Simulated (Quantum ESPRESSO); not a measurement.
**Run report: BaO, band-structure run (part 2 of 2)**

The same run, continued: BaO (Fm-3m, 2 atoms in the cell); Kohn-Sham DFT of a periodic cell, LDA, GBRV 1.5 LDA, no spin polarisation (Quantum ESPRESSO 7.5); cutoff 612.26 eV, 8×8×8 k-mesh, fermi-dirac of 0.05 eV. The structure derives from an entry of the Crystallography Open Database.

Log, continued:
```
          k = 0.0000-0.1768 0.1768 (  1432 PWs)   bands (ev):

   -17.0576  -6.4306  -1.7798  -1.5917  -1.5618   7.2793   7.5053   8.0588
    12.7028  13.3756  13.7212  14.4660  16.3535  16.7788

          k = 0.3536 0.0000 0.0000 (  1427 PWs)   bands (ev):

   -16.9755  -6.4826  -1.9020  -1.9020  -1.8534   7.1168   8.1341   8.1341
    11.4035  13.7594  15.4056  15.4056  16.3242  17.4056

          k = 0.4419 0.0884-0.0884 (  1425 PWs)   bands (ev):

   -16.8957  -6.5717  -2.2218  -1.9947  -1.9870   7.3903   7.9280   8.0112
    11.3421  14.5131  16.0926  16.2035  17.0879  17.3442

          k =-0.1768-0.5303 0.5303 (  1427 PWs)   bands (ev):

   -16.8322  -6.6906  -2.5071  -1.9928  -1.9675   7.4361   7.6637   7.7689
    12.0508  14.8336  16.1936  16.5370  17.6704  18.0254

          k =-0.0884-0.4419 0.4419 (  1438 PWs)   bands (ev):

   -16.8242  -6.7648  -2.5632  -1.8961  -1.8529   7.0274   7.3095   8.0666
    13.2086  13.9966  15.9473  16.3355  17.7086  18.0524

          k = 0.0000-0.3536 0.3536 (  1428 PWs)   bands (ev):

   -16.8767  -6.7582  -2.3476  -1.7566  -1.7036   6.8136   7.1103   8.1345
    13.1298  14.2477  15.0284  15.8771  17.6838  18.0951

          k = 0.5303-0.0000 0.0000 (  1431 PWs)   bands (ev):

   -16.8467  -6.4549  -2.7121  -2.1244  -2.1244   7.9447   8.2678   8.2678
    10.6633  14.5795  16.9427  17.0669  17.2011  17.2011

          k =-0.0884-0.6187 0.6187 (  1436 PWs)   bands (ev):

   -16.8050  -6.4572  -3.0059  -2.1512  -2.1439   8.0649   8.1437   8.3525
    10.8662  15.0188  16.1169  17.2989  18.1113  18.1430

          k = 0.0000-0.5303 0.5303 (  1448 PWs)   bands (ev):

   -16.7957  -6.5873  -2.9524  -2.0608  -2.0358   7.5543   7.7513   8.4242
    11.8491  14.9139  15.7384  16.8184  17.9128  17.9390

          k =-0.7071 0.0000 0.0000 (  1428 PWs)   bands (ev):

   -16.7935  -6.3519  -3.2052  -2.2134  -2.2134   8.3425   8.3425   8.5848
    10.4071  14.6772  16.9307  17.6931  18.6277  18.6277

          k = 0.3536 0.1768 0.0000 (  1421 PWs)   bands (ev):

   -16.9457  -6.6110  -2.0383  -1.8175  -1.7173   7.0173   7.4641   8.0966
    12.0362  14.2222  15.0802  15.6168  17.0464  17.5162

          k =-0.2652-0.4419 0.6187 (  1436 PWs)   bands (ev):

   -16.8637  -6.7426  -2.2391  -2.0804  -1.6839   7.0203   7.3051   7.9537
    12.5438  14.4822  15.8712  16.0780  17.6757  17.8238

          k =-0.1768-0.3536 0.5303 (  1440 PWs)   bands (ev):

   -16.8290  -6.7984  -2.2610  -2.2439  -1.6714   6.9115   7.5777   7.6458
    13.3175  13.8462  16.3218  16.5557  17.7956  17.8446

          k =-0.1768-0.5303 0.7071 (  1436 PWs)   bands (ev):

   -16.8355  -6.5731  -2.6071  -2.2816  -1.8624   7.5971   7.8567   8.2223
    11.3979  14.9015  15.7756  17.0017  17.4355  18.0095

          k =-0.0884-0.4419 0.6187 (  1431 PWs)   bands (ev):

   -16.8006  -6.6163  -2.7761  -2.4220  -1.7274   7.2294   8.0868   8.2087
    12.2006  14.2230  15.7748  17.2534  17.8910  18.1023

          k = 0.0000-0.3536 0.5303 (  1437 PWs)   bands (ev):

   -16.8125  -6.6881  -2.6331  -2.3384  -1.6532   7.0199   7.7043   8.2726
    13.1427  13.4628  15.9659  16.6478  17.7815  18.0385

          k =-0.7071 0.1768-0.0000 (  1428 PWs)   bands (ev):

   -16.7905  -6.4700  -3.0766  -2.3783  -1.9217   7.7003   8.2935   8.5045
    11.1691  15.1915  15.3415  17.8415  18.0482  18.6402

          k =-0.7071 0.3536 0.0000 (  1424 PWs)   bands (ev):

   -16.7875  -6.5781  -2.7453  -2.7453  -1.6246   7.1181   8.3494   8.3494
    13.0150  13.0150  15.5883  17.9491  18.1998  18.6531

     the Fermi energy is     9.5077 ev

!    total energy              =    -102.87270035 Ry
     estimated scf accuracy    <          2.0E-10 Ry
     smearing contrib. (-TS)   =      -0.00000000 Ry
     internal energy E=F+TS    =    -102.87270035 Ry

     The total energy is F=E-TS. E is the sum of the following terms:
     one-electron contribution =      -9.57429298 Ry
     hartree contribution      =      14.32852918 Ry
     xc contribution           =     -35.05180339 Ry
     ewald contribution        =     -72.57513316 Ry

     convergence has been achieved in  11 iterations

     negative rho (up, down):  8.936E-02 0.000E+00

     Forces acting on atoms (cartesian axes, Ry/au):

     atom    1 type  1   force =     0.00000000    0.00000000    0.00000000
     atom    2 type  2   force =    -0.00000000    0.00000000    0.00000000

     Total force =     0.000000     Total SCF correction =     0.000000

     Computing stress (Cartesian axis) and pressure

     negative rho (up, down):  8.936E-02 0.000E+00
          total   stress  (Ry/bohr**3)                   (kbar)     P=      -18.55
  -0.00012609   0.00000000  -0.00000000          -18.55        0.00       -0.00
   0.00000000  -0.00012609  -0.00000000            0.00      -18.55       -0.00
  -0.00000000  -0.00000000  -0.00012609           -0.00       -0.00      -18.55

=------------------------------------------------------------------------------=
   JOB DONE.
=------------------------------------------------------------------------------=
```

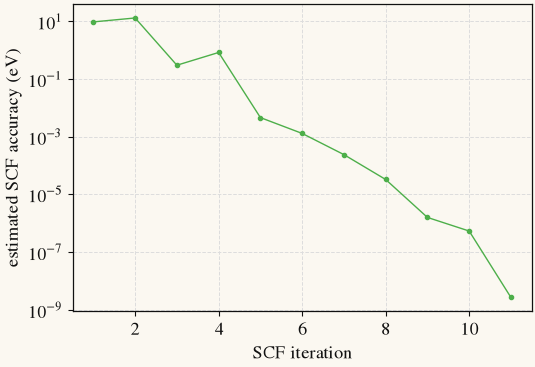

*Convergence of the self-consistent field: estimated SCF accuracy against the iteration.*

The field takes 11 iterations in all.

This output came from the following input.

The input:
```
&CONTROL
  calculation = 'scf'
  prefix = 'pwscf'
  outdir = './tmp'
  pseudo_dir = './pseudo'
  tprnfor = .true.
  tstress = .true.
  disk_io = 'low'
/
&SYSTEM
  ibrav = 0
  nat = 2
  ntyp = 2
  ecutwfc = 45
  ecutrho = 360
  nbnd = 14
  occupations = 'smearing'
  smearing = 'fd'
  degauss = 0.00367493
/
&ELECTRONS
  conv_thr = 4d-10
  electron_maxstep = 120
  mixing_beta = 0.5
/
ATOMIC_SPECIES
Ba   137.3270 ba_lda_v1.uspp.F.UPF
O     15.9990 o_lda_v1.2.uspp.F.UPF
CELL_PARAMETERS angstrom
   0.0000000000    2.7500000000    2.7500000000
   2.7500000000    0.0000000000    2.7500000000
   2.7500000000    2.7500000000    0.0000000000
ATOMIC_POSITIONS crystal
Ba     0.0000000000    0.0000000000    0.0000000000
O      0.5000000000    0.5000000000    0.5000000000
K_POINTS automatic
8 8 8 0 0 0
```

File bands.in:
```
&CONTROL
  calculation = 'bands'
  prefix = 'pwscf'
  outdir = './tmp'
  pseudo_dir = './pseudo'
  disk_io = 'low'
  verbosity = 'high'
/
&SYSTEM
  ibrav = 0
  nat = 2
  ntyp = 2
  ecutwfc = 45
  ecutrho = 360
  nbnd = 14
  occupations = 'smearing'
  smearing = 'fd'
  degauss = 0.00367493
/
&ELECTRONS
  conv_thr = 1d-08
  electron_maxstep = 120
  mixing_beta = 0.5
  diago_full_acc = .true.
  startingwfc = 'random'
/
ATOMIC_SPECIES
Ba   137.3270 ba_lda_v1.uspp.F.UPF
O     15.9990 o_lda_v1.2.uspp.F.UPF
CELL_PARAMETERS angstrom
   0.0000000000    2.7500000000    2.7500000000
   2.7500000000    0.0000000000    2.7500000000
   2.7500000000    2.7500000000    0.0000000000
ATOMIC_POSITIONS crystal
Ba     0.0000000000    0.0000000000    0.0000000000
O      0.5000000000    0.5000000000    0.5000000000
K_POINTS crystal
60
 0.0000000000  0.0000000000  0.0000000000 1
 0.0625000000  0.0000000000  0.0625000000 1
 0.1250000000  0.0000000000  0.1250000000 1
 0.1875000000  0.0000000000  0.1875000000 1
 0.2500000000  0.0000000000  0.2500000000 1
 0.3125000000  0.0000000000  0.3125000000 1
 0.3750000000  0.0000000000  0.3750000000 1
 0.4375000000  0.0000000000  0.4375000000 1
 0.5000000000  0.0000000000  0.5000000000 1
 0.5000000000  0.0625000000  0.5625000000 1
 0.5000000000  0.1250000000  0.6250000000 1
 0.5000000000  0.1875000000  0.6875000000 1
 0.5000000000  0.2500000000  0.7500000000 1
 0.4375000000  0.3125000000  0.7500000000 1
 0.3750000000  0.3750000000  0.7500000000 1
 0.3375000000  0.3375000000  0.6750000000 1
 0.3000000000  0.3000000000  0.6000000000 1
 0.2625000000  0.2625000000  0.5250000000 1
 0.2250000000  0.2250000000  0.4500000000 1
 0.1875000000  0.1875000000  0.3750000000 1
 0.1500000000  0.1500000000  0.3000000000 1
 0.1125000000  0.1125000000  0.2250000000 1
 0.0750000000  0.0750000000  0.1500000000 1
 0.0375000000  0.0375000000  0.0750000000 1
 0.0000000000  0.0000000000  0.0000000000 1
 0.0625000000  0.0625000000  0.0625000000 1
 0.1250000000  0.1250000000  0.1250000000 1
 0.1875000000  0.1875000000  0.1875000000 1
 0.2500000000  0.2500000000  0.2500000000 1
 0.3125000000  0.3125000000  0.3125000000 1
 0.3750000000  0.3750000000  0.3750000000 1
 0.4375000000  0.4375000000  0.4375000000 1
 0.5000000000  0.5000000000  0.5000000000 1
 0.5250000000  0.4500000000  0.5250000000 1
 0.5500000000  0.4000000000  0.5500000000 1
 0.5750000000  0.3500000000  0.5750000000 1
 0.6000000000  0.3000000000  0.6000000000 1
 0.6250000000  0.2500000000  0.6250000000 1
 0.5833333333  0.2500000000  0.6666666667 1
 0.5416666667  0.2500000000  0.7083333333 1
 0.5000000000  0.2500000000  0.7500000000 1
 0.5000000000  0.2857142857  0.7142857143 1
 0.5000000000  0.3214285714  0.6785714286 1
 0.5000000000  0.3571428571  0.6428571429 1
 0.5000000000  0.3928571429  0.6071428571 1
 0.5000000000  0.4285714286  0.5714285714 1
 0.5000000000  0.4642857143  0.5357142857 1
 0.5000000000  0.5000000000  0.5000000000 1
 0.4821428571  0.4821428571  0.5357142857 1
 0.4642857143  0.4642857143  0.5714285714 1
 0.4464285714  0.4464285714  0.6071428571 1
 0.4285714286  0.4285714286  0.6428571429 1
 0.4107142857  0.4107142857  0.6785714286 1
 0.3928571429  0.3928571429  0.7142857143 1
 0.3750000000  0.3750000000  0.7500000000 1
 0.6250000000  0.2500000000  0.6250000000 1
 0.5937500000  0.1875000000  0.5937500000 1
 0.5625000000  0.1250000000  0.5625000000 1
 0.5312500000  0.0625000000  0.5312500000 1
 0.5000000000  0.0000000000  0.5000000000 1
```

Command:
```bash
OMP_NUM_THREADS=1 mpirun -n 2 pw.x -nk 2 -in pw.in > pw.out
OMP_NUM_THREADS=1 mpirun -n 2 pw.x -nk 2 -in bands.in > bands.out
```

Key numbers:

| quantity | value |
| --- | --- |
| outcome | converged |
| space group (tolerance 0.01 Å) | Fm-3m (225) |
| electrons treated | 16 |
| free energy | −1399.6544 eV |
| Fermi energy | 9.508 eV |
| gap on the k-point mesh | 1.82 eV |
| gap on the band path | 1.82 eV |
| pressure | −1.85 GPa |
| largest force (length of the vector) | under 0.001 eV/Å |
| hardware | 2 threads of AMD EPYC (Zen 5), 16 GiB of memory available, shared host |
| wall time | 12 s (CPU time 22 s) |
| peak memory | 0.36 GiB |

Notes:

Notes on the run: negative rho.
